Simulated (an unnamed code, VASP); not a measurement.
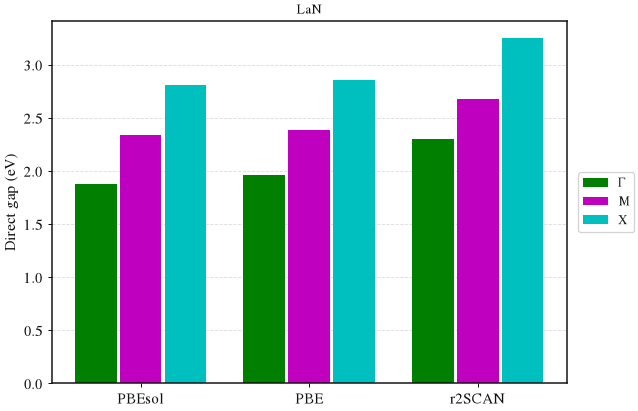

Direct gap at each named k point, by several methods on one cell of LaN, space group P4/nmm, 4 atoms in the cell; a = 4.458 Å, c = 3.756 Å (tetragonal axes). All runs are without spin-orbit coupling and carry no moments. The smallest gap is indirect or lies off these points.

### How do the methods rank at Γ?

From low to high: PBEsol 1.88, PBE 1.96, r2SCAN 2.30 eV. Too close to rank are PBEsol against PBE (different programs, potentials, meshes and cutoffs).

| method | program | Γ (eV) | M (eV) | X (eV) |
| --- | --- | --- | --- | --- |
| PBEsol | VASP | 1.88 | 2.34 | 2.81 |
| PBE | unnamed-code LAPW | 1.96 | 2.39 | 2.86 |
| r2SCAN | VASP | 2.30 | 2.68 | 3.25 |

Settings. PBEsol: VASP PAW PBE potentials, release 64 (La, N), 6×6×8 k mesh, 520 eV cutoff, Gaussian smearing of 0.02 eV (VASP 6.6.1). PBE: all-electron LAPW, 6×6×7 k mesh, Fermi-Dirac smearing of 0.05 eV (unnamed code). r2SCAN: VASP PAW PBE potentials, release 64 (La, N), 6×6×8 k mesh, 520 eV cutoff, Gaussian smearing of 0.02 eV (VASP 6.6.1).

These are three of the 5 methods that were run on this cell. The runs come from different programs and meshes, which adds differences of its own. Spin-orbit coupling is left out, which matters for La. Semilocal functionals put the empty 4f levels of La too low. LDA, GGA and most meta-GGA functionals understate gaps. The usual form of LaN is rocksalt. PBEsol and r2SCAN: the PAW data sets were made with another functional. Over all k points computed the smallest gap is 1.59 eV in PBEsol, 1.67 eV in PBE and 1.99 eV in r2SCAN.

Wall times: PBE band structure in the unnamed code, 12 s on 4 threads of AMD EPYC 7B13 (Zen 3). The hosts were shared, so the times are rough. The unnamed code was a development build.
